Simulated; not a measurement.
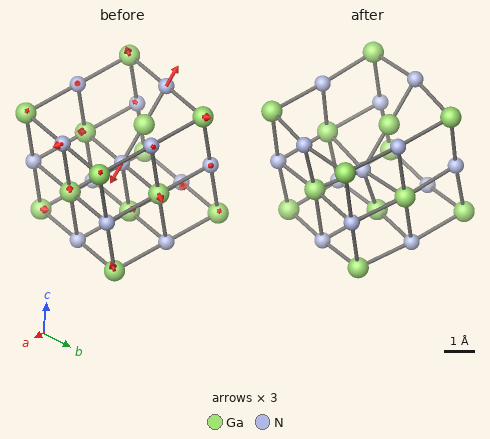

The structure of a defect cell of composition Ga$_{15}$N$_{16}$ (started half-way along a vacancy jump, in the symmetry of that start) before (left) and after (right) a relaxation, at one scale. The red arrows give the displacements, 3 times their true length.

A ball-and-stick model of the atoms within 4.2 Å of the atom that moves most (axes of the cell of the calculation (origin shifted)), seen slightly off an axis.

These are results of DFT PBE, scalar-relativistic, plane waves, PAW, not measurements. Settings: plane-wave cutoff 420 eV; k-point mesh 4 × 4 × 4; occupations gaussian; smearing width 0.05 eV; no spin polarisation; atoms relaxed in a fixed cell; force threshold 0.02 eV/Å; at most 60 steps.

Q: What changed between the two?

A: The largest moves, 0.27 Å, are those of N atoms. Largest moves by element: N 0.27 Å, Ga 0.13 Å. The cell doesn't change. Some distances before and after: Ga–N 1.509 → 1.781 Å, Ga–N 2.134 → 1.962 Å, Ga–N 2.134 → 2.264 Å, Ga–N 2.134 → 2.016 Å. Among the angles between lasting bonds that change: Ga–N–Ga 90.0° → 107.5°, Ga–N–Ga 180.0° → 168.9°, Ga–N–Ga 135.0° → 126.3°. Over 4 accepted moves (5 points after the start) the energy falls by 4.488 eV per cell of the calculation. The largest force component goes from 11 to 0.016 eV/Å. 1 step only repeated the SCF at the same geometry.

Limits of the set-up: the cell has an odd number of electrons but was run without spin polarisation; the periodic images lie only 7.4 Å apart, so the values are limited by the cell's size.

The PBE relaxation behind this (31 atoms in its input) needed 86 s on 4 threads of Intel Xeon at 2.3 GHz, with a peak memory of 1.8 GiB. The command was `dft run input.yaml --threads 4 --pin off --max-ram 2560MiB --backend cpu --events-out ev --progress --plain --runs-dir out`. The host was shared with other jobs. The program was a development build.
